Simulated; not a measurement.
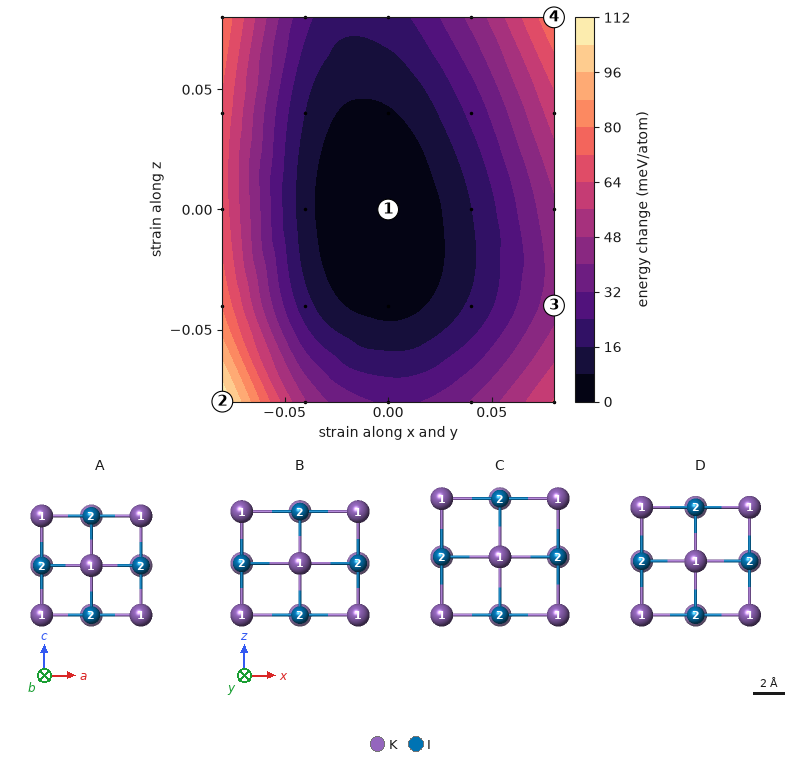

Solid KI (Fm-3m): the cell is strained equally along x and y and separately along z, with the atoms kept at their fractional coordinates. x, y and z are the Cartesian axes of the input. The map is interpolated between the computed points (dots). The frames are shuffled; each belongs to one numbered point. A ball-and-stick model of the conventional cell (4 times the calculation's cell), seen along the b axis. Lengths and directions refer to the drawn axes.

Theory: DFT PBEsol, scalar-relativistic, plane waves, PAW. Settings: plane-wave cutoff 420 eV; k-point mesh 6 × 6 × 6; occupations gaussian; smearing width 0.05 eV; no spin polarisation. Energies (free energies at the smearing named) are counted from the cell as listed in its source, which wasn't relaxed.

### Which frame belongs to which numbered point?

Point 1 is frame D, at (0.000, 0.000) and 0.0 meV/atom; 2 is frame A, at (−0.080, −0.080) and 110.8 meV/atom; 3 is frame B, at (0.080, −0.040) and 45.0 meV/atom; 4 is frame C, at (0.080, 0.080) and 79.1 meV/atom. In pairs of (strain along x and y; strain along z): the lowest computed point lies at (0.000, 0.000) (0.0 meV/atom), the highest at (−0.080, −0.080) (110.8 meV/atom). The valley is tilted: raising the in-plane strain is made harder by raising the strain along z. Over the ranges scanned the energy rises more along the first axis, the in-plane strain. The pressure runs from −1.6 GPa at (0.080, 0.080) to 5.0 GPa at (−0.080, −0.080).

Time and hardware: 25 of the runs behind this (PBEsol single point; inputs of 2 atoms) took 0.86 to 1.9 s of wall time each (median 1.5 s), on one thread (processor not recorded). Launch command: `dft run input.yaml --threads 1 --pin off --max-ram 1228MiB --backend cpu --events-out ev --progress --plain --runs-dir out`. The program was a development build.
